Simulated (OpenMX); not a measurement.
**A series of single points on YN**

System: YN (Fm-3m, 2 atoms in the cell).
Method: Kohn-Sham DFT of a periodic cell, PBE, OpenMX 2013 PBE set, no spin polarisation (OpenMX 3.8.5).

The 7 runs differ only in the geometry, by an even scaling of the cell at fixed fractional positions. The structure derives from an entry of the Crystallography Open Database.

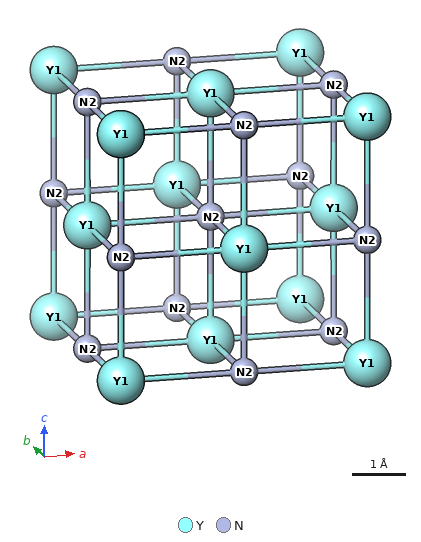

Figure 1. The structure of run 4 (ball-and-stick view of the cell 4 times as large as that of the calculation, set on its symmetry axes, seen slightly off an axis; atoms are numbered from 1 in the order of the input).

### Input of run 4
```
System.CurrrentDirectory             ./
System.Name                          YN
DATA.PATH                            ./DFT_DATA13
level.of.stdout                      1
level.of.fileout                     0
Species.Number                       2
<Definition.of.Atomic.Species
  Y   Y8.0-s3p2d2            Y_PBE13
  N   N6.0-s2p2d1            N_PBE13
Definition.of.Atomic.Species>

Atoms.Number                         2
Atoms.SpeciesAndCoordinates.Unit     FRAC
<Atoms.SpeciesAndCoordinates
    1  Y     0.0000000000    0.0000000000    0.0000000000   5.500  5.500
    2  N     0.5000000000    0.5000000000    0.5000000000   2.500  2.500
Atoms.SpeciesAndCoordinates>

Atoms.UnitVectors.Unit               Ang
<Atoms.UnitVectors
     0.0000000000    2.4385000000    2.4385000000
     2.4385000000    0.0000000000    2.4385000000
     2.4385000000    2.4385000000    0.0000000000
Atoms.UnitVectors>

scf.XcType                           GGA-PBE
scf.SpinPolarization                 off
scf.ElectronicTemperature            580.226
scf.energycutoff                     400.0
scf.maxIter                          100
scf.EigenvalueSolver                 band
scf.Kgrid                            9 9 9
scf.Mixing.Type                      rmm-diisk
scf.Init.Mixing.Weight               0.05
scf.Min.Mixing.Weight                0.001
scf.Max.Mixing.Weight                0.3
scf.Mixing.History                   25
scf.Mixing.StartPulay                8
scf.criterion                        1.0e-8
MD.Type                              nomd
```

Command:
```bash
openmx YN.dat -nt 1 > YN.std
```

Run 5 has the same physical settings and fractional positions; its lattice vectors (Å) are:
```
   0.000000    2.454649    2.454649
   2.454649    0.000000    2.454649
   2.454649    2.454649    0.000000
```

### Results, with one run withheld

| run | volume per atom (Å³) | free energy per atom, from the lowest run given (meV) |
| --- | --- | --- |
| 1 | 13.630 | 49.63 |
| 2 | 13.920 | 26.19 |
| 3 | 14.210 | 10.21 |
| 4 | 14.500 | 0.96 |
| 5 | 14.790 | ? |
| 6 | 15.080 | 0.00 |
| 7 | 15.370 | 7.24 |

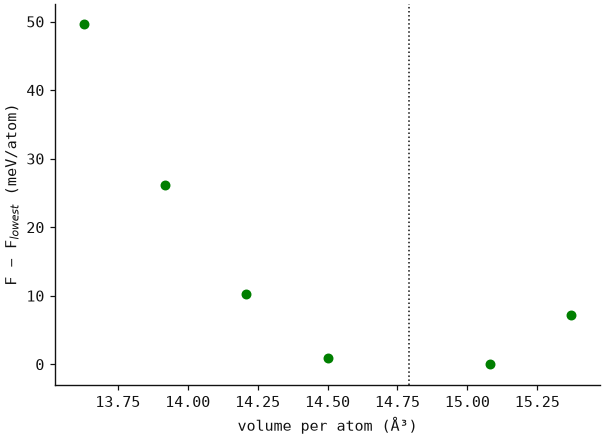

Figure 2. Free energy per atom of the runs given; the dotted line marks run 5.

What should run 5 give?

A cubic polynomial in V^(−2/3) (the Birch–Murnaghan form), fitted to the 6 runs given, misses them by at most 0.01 meV per atom. With x = V^(−2/3) − 0.16871 Å⁻², it reads F = 2.5843 + 3361.5 x + 5.826e+05 x² + 3.164e+05 x³ (meV per atom). At run 5 it gives −2.26 meV per atom, and the run itself gives −2.23. The fit has its minimum at 14.810 Å³ per atom, where V d²F/dV² gives 153 GPa: the bulk modulus at this level, since symmetry fixes the shape and the positions.

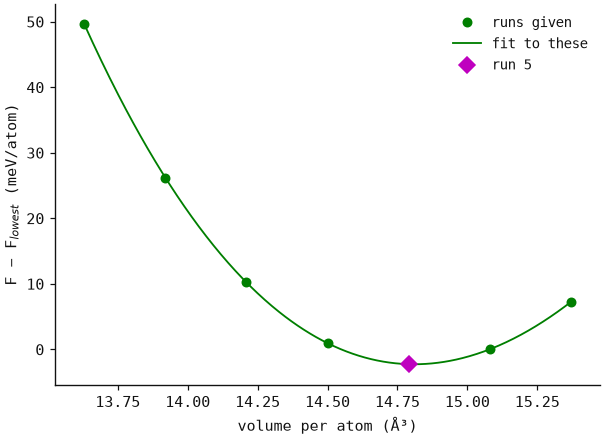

Figure 3. The fit and the withheld run.

### Some lines of the output (run 5)
```
[...]
  Cell_Volume =    199.615818816644 (Bohr^3)
        Total energy (Hartree) at MD = 1
   kloop=0
   kloop=1
   kloop=364
```

Notes: With a small basis of atomic orbitals these values can differ much from converged plane-wave results.

Run times: 7 timed runs behind this (PBE single point; inputs of 2 atoms) needed 67 s to 1.8 min of wall time each (median 83 s), on one thread of Arm Neoverse V1 or Arm Neoverse V2. The hosts were shared with other jobs.
